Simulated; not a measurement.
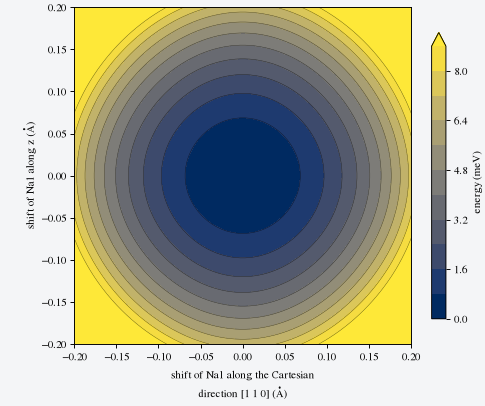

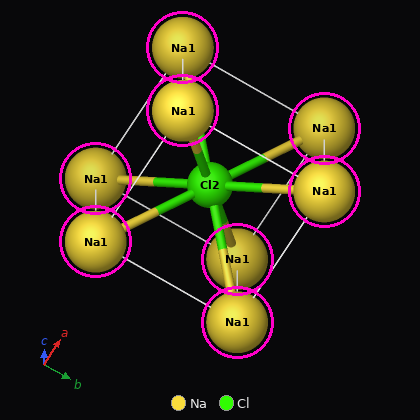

Energy landscape of NaCl (Pm-3m, No. 221; 2 atoms in the cell). Atom Na1 is moved over a plane while all other atoms and the cell stay fixed (its periodic images move with it) (x, y and z along the cube axes). Coordinates scanned: (1) shift of Na1 along the Cartesian direction [1 1 0]; (2) shift of Na1 along z. The grid has 5 × 5 points; 9 points were computed and 16 follow by symmetry. Points are written as (first, second). Energies: meV per cell, counted from the lowest grid point. The reference cell is the one listed in the database, not relaxed at this level. These are results of an electronic-structure code, DFT PBE, scalar-relativistic, plane waves, PAW, not measurements. Settings: cutoff 420 eV, k-mesh 6×6×6, gaussian smearing 0.05 eV, no spin polarisation.

Drawn: filled contours, one colour for all values above the top of the scale. Between grid points the surface is interpolated. The second picture is the structure at the lowest point

Question: Describe this landscape.

Answer: The lowest grid point is at (0.0 Å, 0.0 Å). It is the only kind of minimum in the scanned range. The highest grid point, (−0.2 Å, −0.2 Å), lies 17.2 meV above the lowest. Near the minimum the well is nearly round, with a curvature of about 0.33 eV/Å².

The values on the grid:

| second ↓, first → | −0.2 | −0.1 | 0.0 | 0.1 | 0.2 |
| --- | --- | --- | --- | --- | --- |
| 0.2 | 17.2 | 9.2 | 6.8 | 9.2 | 17.2 |
| 0.1 | 9.9 | 3.6 | 1.7 | 3.6 | 9.9 |
| 0.0 | 7.4 | 1.7 | 0.0 | 1.7 | 7.4 |
| −0.1 | 9.9 | 3.6 | 1.7 | 3.6 | 9.9 |
| −0.2 | 17.2 | 9.2 | 6.8 | 9.2 | 17.2 |
